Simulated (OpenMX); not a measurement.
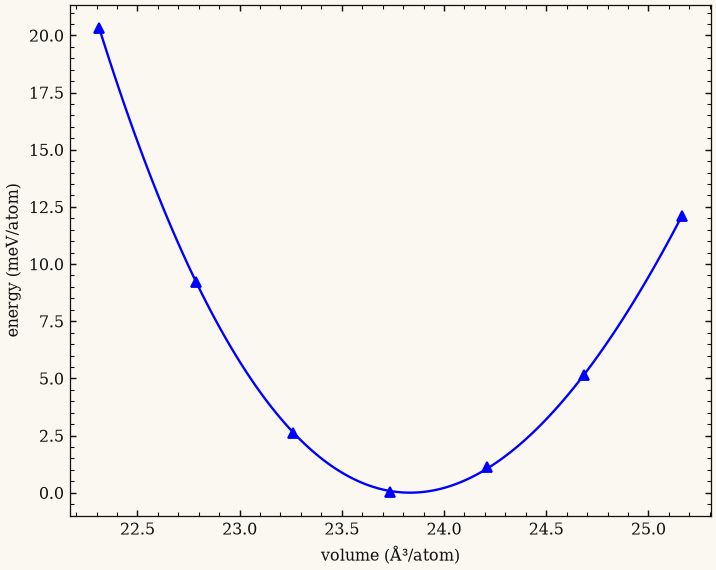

Plotted: energy against volume for CdSe, space group Fm-3m (No. 225).

Cell as given: a = 4.064 Å, b = 4.064 Å, c = 4.064 Å, α = 60.00°, β = 60.00°, γ = 60.00°; 2 atoms.

Method: DFT in numerical atomic orbitals with pseudopotentials, no spin polarisation; energies at scaled volumes of the given cell, shape and fractions fixed, counted from the fit's minimum, third-order Birch-Murnaghan fit (OpenMX 3.8.5). Level: PBE.

- k mesh: 9×9×9
- occupations: Fermi–Dirac
- smearing width: 0.05 eV
- potentials: OpenMX 2013 PBE set
- program settings: basis standard, basis files Cd Cd7.0-s3p2d2, basis files Se Se7.0-s3p2d2, grid cutoff 3537.48 eV, grid points 32-32-32

Tabulate the plotted points.

```json
{"volume (Å³/atom)": "22.31", "energy (meV/atom)": "20.32"}
{"volume (Å³/atom)": "22.79", "energy (meV/atom)": "9.20"}
{"volume (Å³/atom)": "23.26", "energy (meV/atom)": "2.63"}
{"volume (Å³/atom)": "23.74", "energy (meV/atom)": "0.05"}
{"volume (Å³/atom)": "24.21", "energy (meV/atom)": "1.11"}
{"volume (Å³/atom)": "24.69", "energy (meV/atom)": "5.14"}
{"volume (Å³/atom)": "25.16", "energy (meV/atom)": "12.08"}
```

Timing: 7 of the runs behind this (PBE single point; inputs of 2 atoms) needed 87 to 98 s of wall time each (median 90 s), on one thread of Arm Neoverse N1. Launch command: `openmx CdSe.dat -nt 1 > CdSe.std`. The hosts were shared with other jobs, which can slow a run.
